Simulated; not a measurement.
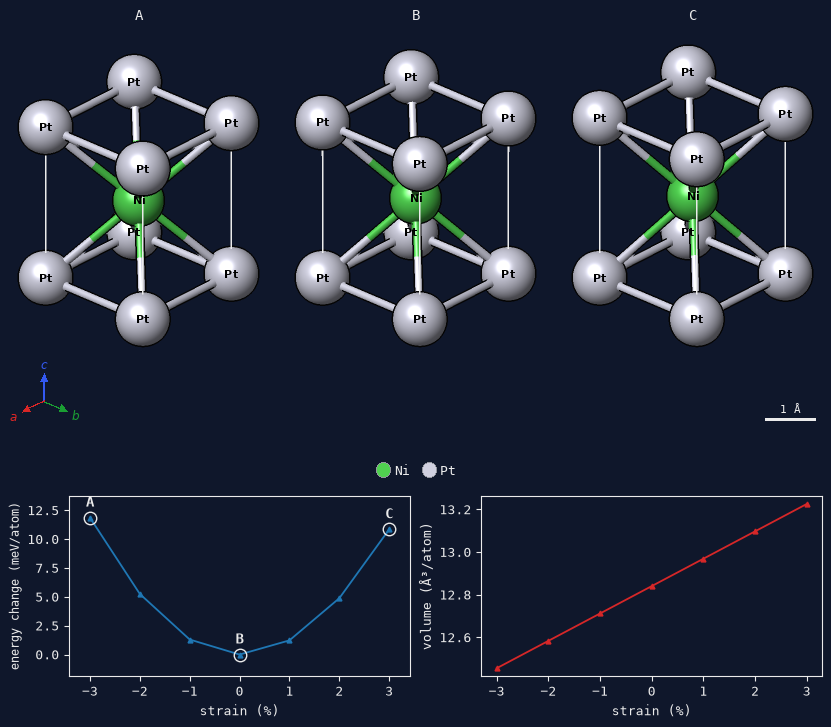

Members of a series of calculations on a crystal of NiPt (set up in P4/mmm), marked on the first curve. A ball-and-stick model of the cell of the calculation, seen from a free direction.

Method: DFT PBEsol, scalar-relativistic, plane waves, PAW. Set-up: plane-wave cutoff 420 eV; k-point mesh 16 × 16 × 12; occupations gaussian; smearing width 0.1 eV; collinear spin.

**Which kind of strain is it, and how does the structure respond?**

Strain along c alone, the other axes held, atoms relaxed. A (strain −3.0 %): energy change 11.9 meV/atom, volume 12.46 Å³ per atom. B (strain 0.0 %): energy change 0.0 meV/atom, volume 12.84 Å³ per atom. C (strain 3.0 %): energy change 10.9 meV/atom, volume 13.23 Å³ per atom. The rest compares A with C. The drawn cell changes as follows: a = b unchanged at 2.680 Å, c 3.468 → 3.682 Å (+6.2 %); the volume changes by +6.2 %. Near-neighbour distances before and after: Ni–Pt 2.569 → 2.642 Å.

Run times: 7 of the runs behind this (PBEsol single point; inputs of 2 atoms) took 42 to 48 s of wall time each (median 46 s), on one thread (processor not recorded). The program was a development build.
